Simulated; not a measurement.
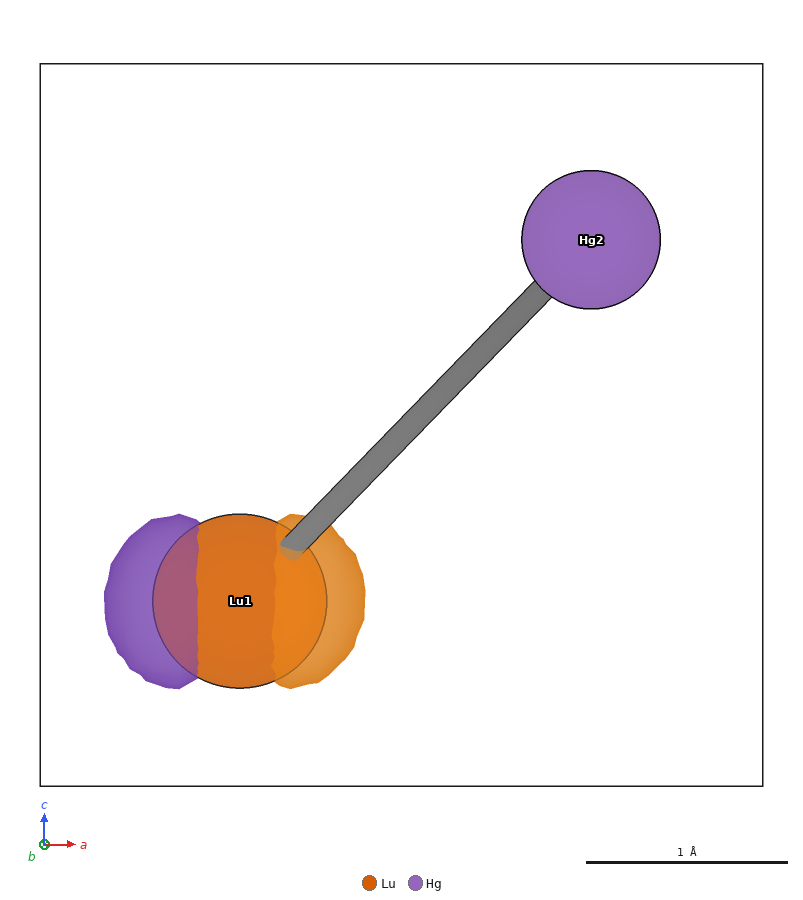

LuHg: one atom of the 2-atom cell (and its periodic copies) was moved a little. Density after less density before, orange at +1.5 and purple at −1.5 e/Å³, seen along the b axis; cell a = 3.61 Å, b = 3.61 Å, c = 3.61 Å, α = 90.00°, β = 90.00°, γ = 90.00°. The lobes lie largely inside the PAW sphere, where the density is a smoothed one.

Space group Pm-3m; the calculation finds a residual pressure of about 3 GPa at this fixed cell.

Theory: DFT PBE, scalar-relativistic, plane waves, PAW.

Find the displaced atom and its direction.

Answer. Lu1 moved towards the orange lobe, to the right in the picture. In the run the shift was 0.05 Å along [1 0 0] in the axes of the cell drawn.

What restoring force does the calculation give for this move?

Answer. The force on it changes by 0.13 eV/Å along the move, against it: a stiffness of about 2.6 eV/Å² for this sublattice shift.

Run times: 55 s (moved atom) and 23 s (base cell), on 1 thread of Arm Neoverse N1 (shared host).
